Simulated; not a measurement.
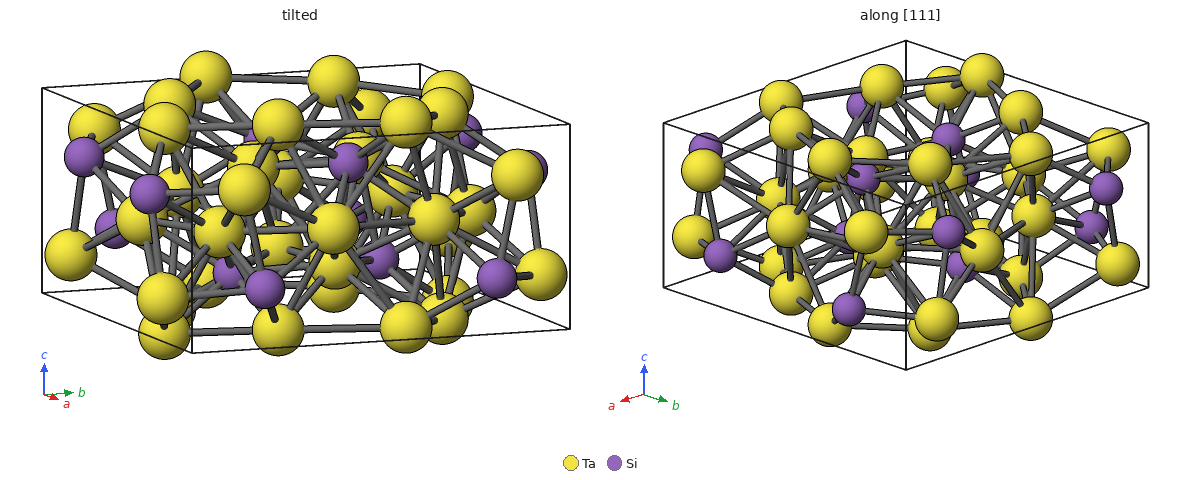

Ball-and-stick drawing of the structure, looking slightly off an axis and along [111]. Lines trace the edges of the conventional unit cell. Cell: a = 10.174 Å, b = 10.174 Å, c = 5.196 Å, α = 90.00°, β = 90.00°, γ = 90.00°.

Chemical formula Ta3Si. It belongs to space group P4_2/n (No. 86) and has a primitive tetragonal lattice. Atoms per cell: 32 (24 Ta, 8 Si). The numbers of neighbours within bonding distance are Ta 12 to 14 (mean 13.0) and Si 9. Some metal-metal contacts may not be counted.

Starting structure: a structure listed in the Materials Project. Earlier steps of the study, as a rule a relaxation of our own, may have changed the cell and positions, so they can lie some per cent off the listed ones. A calculation with the program used it as input.

Run time: a run of the r2SCAN single point behind this (32 atoms in its input) took 1.9 min of wall time on one thread of AMD EPYC 7R43 (Zen 3), with a peak memory of 2.3 GiB. The host was shared, and the program was a development build.
